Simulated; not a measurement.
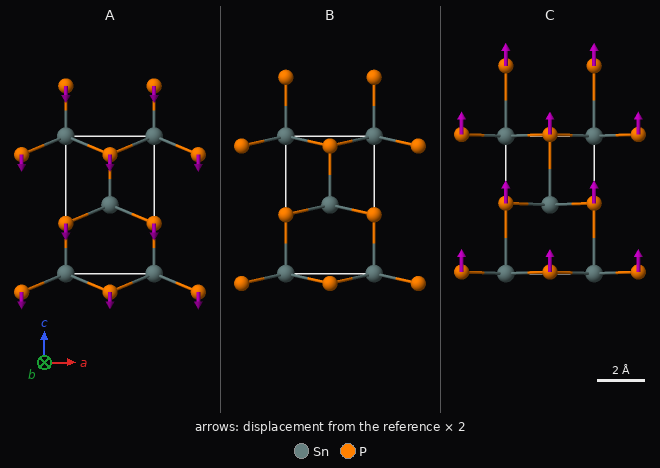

A scan of crystalline SnP (I4mm): the whole P sublattice is shifted rigidly, towards the nearest copy of atom 1 (Sn) at 2.552 Å, all else fixed. A ball-and-stick model of the conventional cell (2 times the calculation's cell), repeated 1 × 2 × 1 with one cell outlined, seen along the b axis. Purple arrows: displacements from the reference. Lengths and directions refer to the drawn axes.

The calculation used DFT PBE, scalar-relativistic, plane waves, PAW. Set-up: plane-wave cutoff 420 eV; k-point mesh 18 × 18 × 18; occupations gaussian; smearing width 0.15 eV; no spin polarisation. Energies (free energies at the smearing named) are counted from the cell as listed in its source, which wasn't relaxed.

Question: Order these geometries by energy, lowest first.

Answer: Lowest first: B (the displacement 0.00 Å, 0 meV/cell), C (the displacement −0.50 Å, 68 meV/cell), A (the displacement 0.375 Å, 996 meV/cell). Over the whole scan: of the computed points the lowest is at the displacement 0.00 Å, 0 meV/cell. The end points stand at 68 meV/cell (−0.50 Å) and 996 meV/cell (0.375 Å). At the highest point the shortest interatomic distance is 2.18 Å, against 2.55 Å in the reference. The distortion keeps the space group I4mm.

Time and hardware: 5 of the runs behind this (PBE single point; inputs of 2 atoms) took 17 to 18 s of wall time each (median 17 s), on one thread (processor not recorded). The program was a development build.
